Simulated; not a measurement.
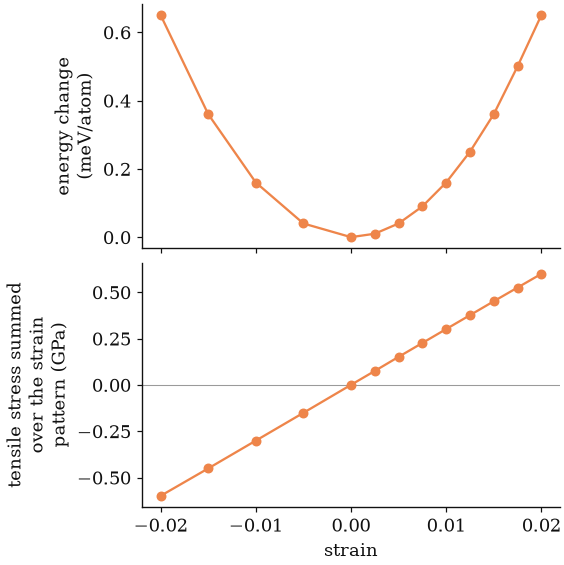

Energy change and tensile stress summed over the strain pattern against strain for ZrS, space group Fm-3m (No. 225).

The points at strain −0.015, −0.005, 0.01 and 0.02 follow from computed ones by symmetry.

The energy change is 0.65 meV/atom at strain −0.0200 and 0.65 meV/atom at 0.0200; the lowest computed point is at strain 0.0000 (0.00 meV/atom). The tensile stress summed over the strain pattern rises from −0.599 GPa at strain −0.0200 to 0.599 GPa at 0.0200, and changes sign near 0.0000. The slope of stress against strain at the start, which at zero pressure is the clamped-ion constant C44, is 30.2 GPa. The tensile stress at start is 0 GPa.

Calculation: homogeneous strain of a crystal along one Voigt pattern with engineering shear, fractional coordinates fixed, by plane-wave density functional theory with PAW datasets, free energies less that of the undisturbed cell; scalar-relativistic. Level: PBEsol, no spin polarisation.

```json
{"setting": "wave cutoff", "value": "420 eV"}
{"setting": "k mesh", "value": "20×20×20"}
{"setting": "occupations", "value": "Gaussian"}
{"setting": "smearing width", "value": "0.15 eV"}
{"setting": "k shift", "value": "(0, 0, 0) (mesh steps)"}
{"setting": "start", "value": "relaxed"}
{"setting": "strain pattern", "value": "(0, 0, 0, 1, 0, 0) (xx yy zz yz xz xy with engineering shear)"}
```

Starting cell:
```xyz
2
Lattice="0.0000 2.5831 2.5831 2.5831 0.0000 2.5831 2.5831 2.5831 0.0000" Properties=species:S:1:pos:R:3 pbc="T T T"
Zr    0.0000    0.0000    0.0000
S     2.5831    2.5831    2.5831
```

Time and hardware: 9 of the runs behind this (PBEsol single point; inputs of 2 atoms) needed 5.3 to 19 s of wall time each (median 19 s), on one thread of Intel Xeon 6975P-C (Granite Rapids). Launch command: `dft run input.yaml --threads 1 --pin off --max-ram 2560MiB --backend cpu --events-out ev --progress --plain --runs-dir out`. The hosts were shared, so the times are rough. The program was a development build.
